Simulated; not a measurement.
Single-point calculation of ZnS (part 2 of 2)

Continued. System: ZnS (slab, 24 atoms in the cell). Method: DFT PBE+D3(BJ), scalar-relativistic, plane waves, PAW, no spin polarisation; cutoff 420 eV, 3×3×1 k-mesh, Gaussian smearing of 0.05 eV. The structure derives from an entry of the Crystallography Open Database. It belongs to a series of runs on one base structure; here: the slab at its places in the relaxed adsorbed structure.

Geometry of the input (Å; fractional positions):
```
7.6017  0.0000  0.0000
-3.8008  6.5833  0.0000
0.0000  0.0000  25.9593
S  0.5000  0.0000  0.3082
S  0.5000  0.5000  0.3082
S  0.0000  0.0000  0.3082
S  -0.0000  0.5000  0.3082
Zn 0.1667  0.8333  0.3381
Zn 0.1667  0.3333  0.3381
Zn 0.6667  0.8333  0.3381
Zn 0.6667  0.3333  0.3381
S  0.6667  0.8333  0.4277
S  0.6667  0.3333  0.4277
S  0.1667  0.8333  0.4277
S  0.1667  0.3333  0.4277
Zn 0.3325  0.6677  0.4565
Zn 0.3351  0.1676  0.4535
Zn 0.8323  0.6647  0.4535
Zn 0.8327  0.1673  0.4547
S  0.8615  0.6425  0.5454
S  0.8475  0.1537  0.5509
S  0.3660  0.6360  0.6042
S  0.3571  0.1387  0.5455
Zn 0.5334  0.4654  0.5792
Zn 0.4866  -0.0933  0.5444
Zn 0.0969  0.5162  0.5437
Zn 0.0168  -0.0191  0.5642
```

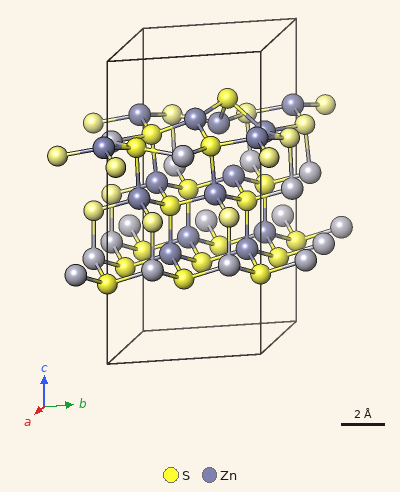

*The structure (ball-and-stick view of the cell of the calculation, with the vacuum cut short, seen slightly off an axis; neighbours outside the cell are drawn fainter). An atom can appear more than once, as a periodic image.*

### Output, continued
```
  k-point 0: bands = ["-15.3719", "-14.8081", "-14.7799", "-14.4851", "-14.2504", "-14.2303", "-14.1745", "-14.1428", "-12.8449", "-12.2396", "-12.1313", "-12.1156", "-9.1645", "-9.1417", "-9.0989", "-9.0551", "-8.9784", "-8.9279", "-8.9078", "-8.8952", "-8.8250", "-8.8178", "-8.7385", "-8.6910", "-8.6859", "-8.6801", "-8.6498", "-8.5867", "-8.5516", "-8.5380", "-8.5316", "-8.4929", "-8.4816", "-8.4349", "-8.4195", "-8.4015", "-8.3822", "-8.3296", "-8.3278", "-8.2955", "-8.2757", "-8.1396", "-8.1288", "-8.0746", "-8.0562", "-8.0415", "-8.0209", "-8.0015", "-7.9973", "-7.9924", "-7.9767", "-7.9379", "-7.5559", "-7.3825", "-7.3298", "-7.1889", "-7.0887", "-7.0872", "-7.0854", "-7.0022", "-6.9617", "-6.9602", "-6.9499", "-6.9302", "-6.9186", "-6.8841", "-6.8776", "-6.7293", "-6.7232", "-6.7159", "-6.6727", "-6.6505", "-6.6470", "-6.6068", "-6.5969", "-6.3799", "-6.3604", "-6.3456", "-6.1080", "-5.6457", "-5.6013", "-5.5395", "-4.9993", "-4.5363", "-4.5233", "-4.2885", "-4.2337", "-4.1129", "-4.0332", "-3.8227", "-3.7901", "-3.6214", "-3.5720", "-3.5053", "-3.3986", "-3.3278", "-3.1792", "-2.5080", "-2.4708", "-2.1660", "-1.8974", "-1.8956", "-1.8604", "-1.5834", "-1.4760", "-1.4602", "-1.0329", "-0.7179", "-0.7160", "0.0360", "0.3022", "0.3874", "1.0733", "1.3082", "1.4224", "1.6326", "1.7675", "2.1751", "2.3001", "2.4914", "2.6167", "2.8191", "2.9813", "2.9841", "3.2732", "3.6127", "3.6908", "3.7493", "3.8032", "4.0100", "4.0413", "4.4491"]
  k-point 1: bands = ["-15.2256", "-14.9167", "-14.6805", "-14.5063", "-14.3610", "-14.2861", "-14.1884", "-14.1617", "-12.6972", "-12.3637", "-12.1798", "-12.1318", "-9.1736", "-9.1421", "-9.0856", "-9.0347", "-8.9848", "-8.9500", "-8.9219", "-8.9054", "-8.8681", "-8.8398", "-8.7859", "-8.7157", "-8.6835", "-8.6715", "-8.6558", "-8.6126", "-8.5806", "-8.5538", "-8.5166", "-8.4965", "-8.4661", "-8.4551", "-8.4334", "-8.3866", "-8.3620", "-8.3518", "-8.3162", "-8.3035", "-8.2458", "-8.1941", "-8.1710", "-8.1372", "-8.0802", "-8.0655", "-8.0561", "-8.0294", "-8.0121", "-8.0038", "-7.9533", "-7.9413", "-7.3656", "-7.1485", "-7.1389", "-7.1114", "-7.0735", "-7.0479", "-6.9988", "-6.9780", "-6.9586", "-6.9093", "-6.8985", "-6.8658", "-6.8312", "-6.8065", "-6.7763", "-6.7473", "-6.7243", "-6.7154", "-6.6745", "-6.6450", "-6.5951", "-6.5678", "-6.4732", "-6.3575", "-6.2712", "-6.0723", "-5.8583", "-5.4014", "-5.3483", "-5.1955", "-5.0259", "-4.9258", "-4.7985", "-4.4679", "-4.3741", "-4.2838", "-4.2165", "-4.1541", "-3.9491", "-3.8297", "-3.6884", "-3.6013", "-3.4175", "-3.3684", "-3.3021", "-3.2013", "-2.8324", "-2.5790", "-2.4958", "-2.0160", "-1.7852", "-1.6253", "-1.5185", "-1.4290", "-1.4011", "-1.0476", "-0.9701", "-0.0729", "0.4369", "0.5746", "1.7834", "1.8534", "2.0436", "2.2130", "2.3548", "2.5407", "2.7044", "3.0486", "3.1370", "3.2243", "3.3810", "3.4679", "3.5903", "3.7286", "3.8649", "3.9430", "4.0262", "4.1881", "4.2253", "4.3404"]
  k-point 2: bands = ["-15.2255", "-14.9180", "-14.6802", "-14.5055", "-14.3610", "-14.2860", "-14.1885", "-14.1614", "-12.6973", "-12.3635", "-12.1803", "-12.1314", "-9.1721", "-9.1436", "-9.0848", "-9.0360", "-8.9834", "-8.9490", "-8.9222", "-8.9049", "-8.8688", "-8.8389", "-8.7884", "-8.7158", "-8.6842", "-8.6707", "-8.6563", "-8.6110", "-8.5809", "-8.5560", "-8.5173", "-8.4961", "-8.4661", "-8.4558", "-8.4332", "-8.3875", "-8.3631", "-8.3509", "-8.3150", "-8.3035", "-8.2459", "-8.1939", "-8.1700", "-8.1367", "-8.0812", "-8.0664", "-8.0570", "-8.0297", "-8.0119", "-8.0034", "-7.9530", "-7.9414", "-7.3659", "-7.1482", "-7.1392", "-7.1112", "-7.0732", "-7.0484", "-6.9994", "-6.9777", "-6.9584", "-6.9093", "-6.8991", "-6.8656", "-6.8303", "-6.8075", "-6.7761", "-6.7476", "-6.7248", "-6.7157", "-6.6748", "-6.6449", "-6.5948", "-6.5678", "-6.4724", "-6.3580", "-6.2711", "-6.0719", "-5.8590", "-5.3994", "-5.3471", "-5.1902", "-5.0221", "-4.9268", "-4.7916", "-4.4711", "-4.3762", "-4.2852", "-4.2201", "-4.1592", "-3.9476", "-3.8253", "-3.6889", "-3.6057", "-3.4165", "-3.3683", "-3.3015", "-3.2020", "-2.8322", "-2.5792", "-2.4955", "-2.0166", "-1.7879", "-1.6254", "-1.5177", "-1.4294", "-1.4006", "-1.0475", "-0.9704", "-0.0711", "0.4378", "0.5739", "1.7814", "1.8466", "2.0430", "2.2120", "2.3543", "2.5463", "2.7059", "3.0472", "3.1415", "3.2278", "3.3885", "3.4692", "3.5885", "3.7291", "3.8613", "3.9430", "4.0264", "4.1887", "4.2207", "4.3413"]
  k-point 4: bands = ["-15.2621", "-14.7877", "-14.7319", "-14.5702", "-14.3319", "-14.2641", "-14.2318", "-14.1503", "-12.6982", "-12.3563", "-12.1980", "-12.1200", "-9.1660", "-9.1611", "-9.1181", "-9.0415", "-8.9644", "-8.9272", "-8.9067", "-8.8894", "-8.8347", "-8.8263", "-8.7452", "-8.7058", "-8.7012", "-8.6690", "-8.6565", "-8.6403", "-8.6035", "-8.5375", "-8.5296", "-8.4884", "-8.4614", "-8.4389", "-8.4273", "-8.3741", "-8.3709", "-8.3485", "-8.3213", "-8.3145", "-8.2542", "-8.1996", "-8.1861", "-8.1512", "-8.0960", "-8.0378", "-8.0315", "-8.0207", "-8.0183", "-8.0145", "-7.9462", "-7.9457", "-7.2913", "-7.1874", "-7.1622", "-7.0944", "-7.0671", "-7.0504", "-7.0233", "-7.0014", "-6.9554", "-6.9191", "-6.8915", "-6.8767", "-6.8523", "-6.7836", "-6.7710", "-6.7455", "-6.7297", "-6.7167", "-6.6846", "-6.6426", "-6.6370", "-6.5565", "-6.5060", "-6.3590", "-6.3282", "-6.1092", "-5.7784", "-5.4713", "-5.3787", "-5.2375", "-5.0903", "-5.0026", "-4.7644", "-4.3368", "-4.2814", "-4.2564", "-4.2300", "-4.0391", "-3.9816", "-3.8879", "-3.6865", "-3.5202", "-3.4146", "-3.4091", "-3.2975", "-3.2180", "-2.8047", "-2.5920", "-2.4975", "-2.0169", "-1.7454", "-1.6256", "-1.4962", "-1.4442", "-1.3915", "-1.0435", "-1.0330", "0.2903", "0.6491", "0.7416", "1.1321", "1.4576", "2.0742", "2.1905", "2.4385", "2.5936", "2.6296", "3.0131", "3.0535", "3.2222", "3.2828", "3.3812", "3.6005", "3.7473", "3.8033", "4.0652", "4.0822", "4.1570", "4.3139", "4.3250"]
```

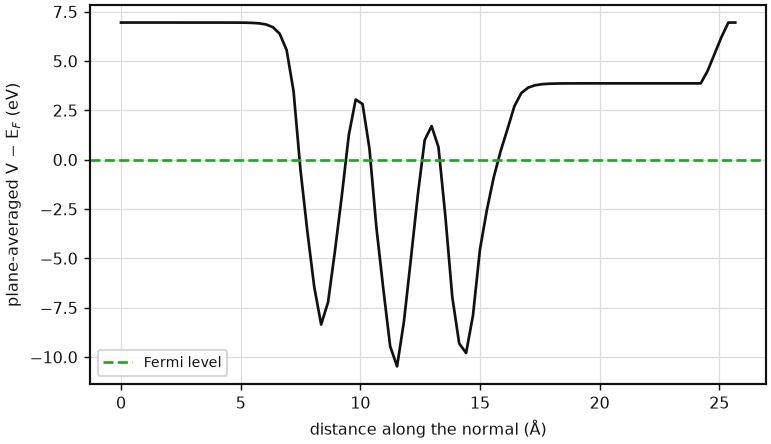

*Plane average of the electrostatic potential energy of an electron across the cell, from the Fermi level.*

The vacuum level lies 3.87 eV above the Fermi level on the upper side and 6.95 eV on the lower.

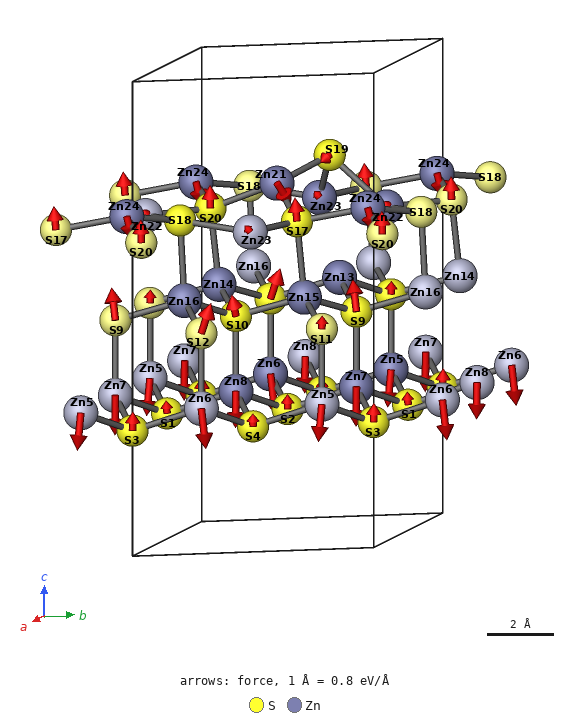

*Forces on the atoms as red arrows (ball-and-stick view of the cell of the calculation, with the vacuum cut short, seen slightly off an axis; neighbours outside the cell are drawn fainter; atoms are numbered from 1 in the order of the input); the smallest are left out.*

The largest act on Zn6, Zn7 (1.02 eV/Å); Zn5 (0.94 eV/Å); Zn8 (0.92 eV/Å); S9 (0.82 eV/Å), among others. The geometry is not a stationary point of this energy.

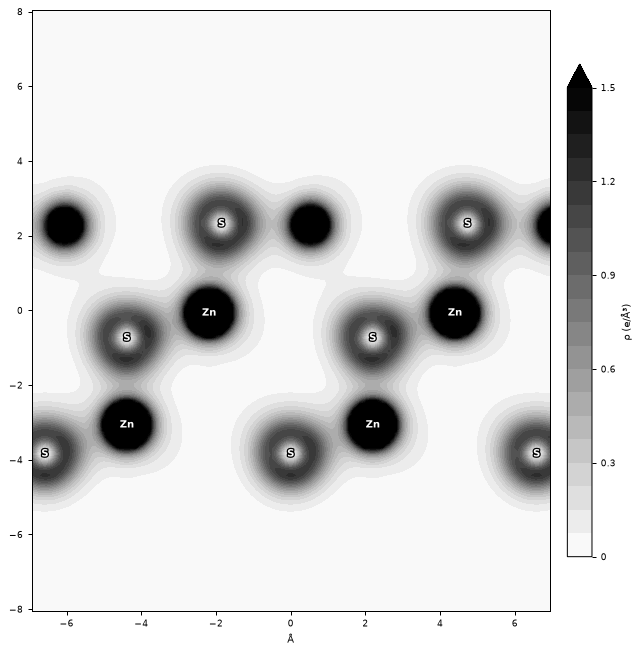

*Valence charge density (pseudo) on the (110) plane of the calculation cell, a cut from vacuum to vacuum.*

The section cuts through S and Zn sites. Zn–S (2.30 Å): ρ is about 0.55 e/Å³ halfway. Zn–S (2.33 Å): ρ is about 0.52 e/Å³ halfway. Zn–S (2.41 Å): ρ at the midpoint is about 0.43 e/Å³. The density dies away to nearly zero in the vacuum. The plotted fields are those of the smooth pseudo-waves, so they aren't physical inside the PAW spheres.

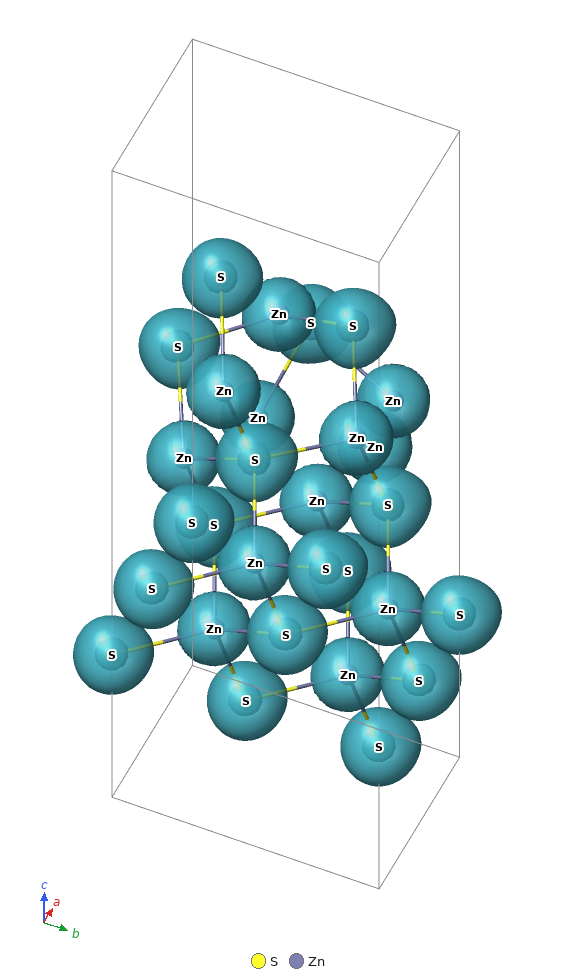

*Isosurface of the valence charge density (pseudo) at 0.8 e/Å³ (cyan), seen at an oblique angle. Sticks mark near contacts.*

At this value the density breaks into separate islands; it holds about 60 % of the electrons treated as valence. It is pinched off along the Zn–S (2.28 Å), Zn–S (2.32 Å), Zn–S (2.37 Å) and Zn–S (2.41 Å) contacts. On the grid the lowest density along these lines, outside the cores, is 0.54 e/Å³ (Zn–S, 2.28 Å), 0.51 e/Å³ (Zn–S, 2.32 Å), 0.45 e/Å³ (Zn–S, 2.37 Å) and 0.41 e/Å³ (Zn–S, 2.41 Å).

Run time: the PBE+D3(BJ) single point behind this (24 atoms in its input) took 20 s (wall time) on 4 threads of Intel Xeon 6975P-C (Granite Rapids), with a peak memory of 3.2 GiB. Command: `dft run input.yaml --threads 4 --pin off --max-ram 10240MiB --backend cpu --events-out ev --progress --plain --runs-dir out`. The host was shared, so the time is rough. The program was a development build.
